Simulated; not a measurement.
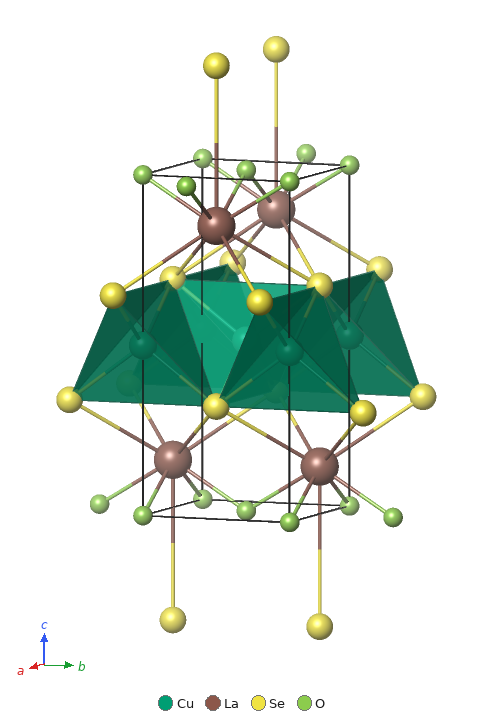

Structure drawing (polyhedral), viewed slightly off an axis. The frame is the conventional unit cell; atoms at its boundary are shown with their periodic copies. Some atoms of the next cells are drawn as well. Cell: a = 4.08 Å, b = 4.08 Å, c = 8.83 Å, α = 90.00°, β = 90.00°, γ = 90.00°.

Shown is a structure as deposited in the Crystallography Open Database, scaled to 101.1 % of the listed volume, as it stood before any relaxation. A calculation with the program used it as input.

Q: What structure is drawn here?

A: The compound is LaCuSeO. The lattice is primitive tetragonal and the space group P4/nmm (No. 129). With Z = 2, the cell contains 2 La, 2 Cu, 2 Se, 2 O.

Method used: DFT, PAW plane waves, r2SCAN+U. It ran with E_cut = 500 eV, k-point mesh 6×6×3, Gaussian smearing of 0.024 eV, U = 5.63 eV and J = 0.99 eV on Cu d, no spin polarisation.

Q: Is the electronic structure metallic or gapped?

A: A semiconductor at this level, with a gap of 2.35 eV on the k-mesh.

Q: List the Bader charges.

A: La +2.05 e; Cu +0.32 e; Se -1.03 e; O -1.35 e.

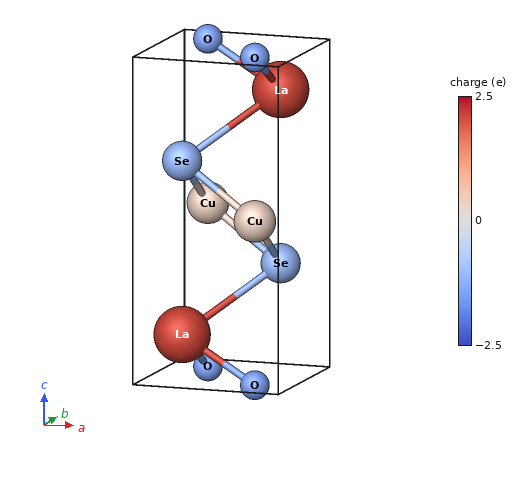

The atoms coloured by those charges. The run's cell of 8 atoms is drawn, so axes and origin can differ from the first picture.

Q: Has the structure come to rest?

A: No. The largest force is 0.21 eV/Å, on La. The pressure is -0.7 GPa, so the cell would contract.

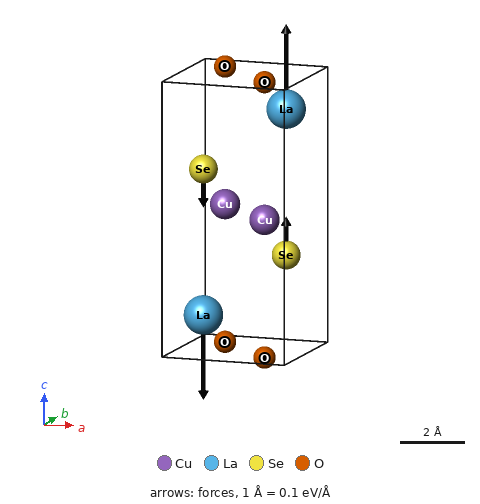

The forces as arrows. The run's cell of 8 atoms is drawn, so axes and origin can differ from the first picture.

The run behind this (8 atoms in its input) needed 1.9 min of wall time on one thread (processor not recorded). The program was a development build.
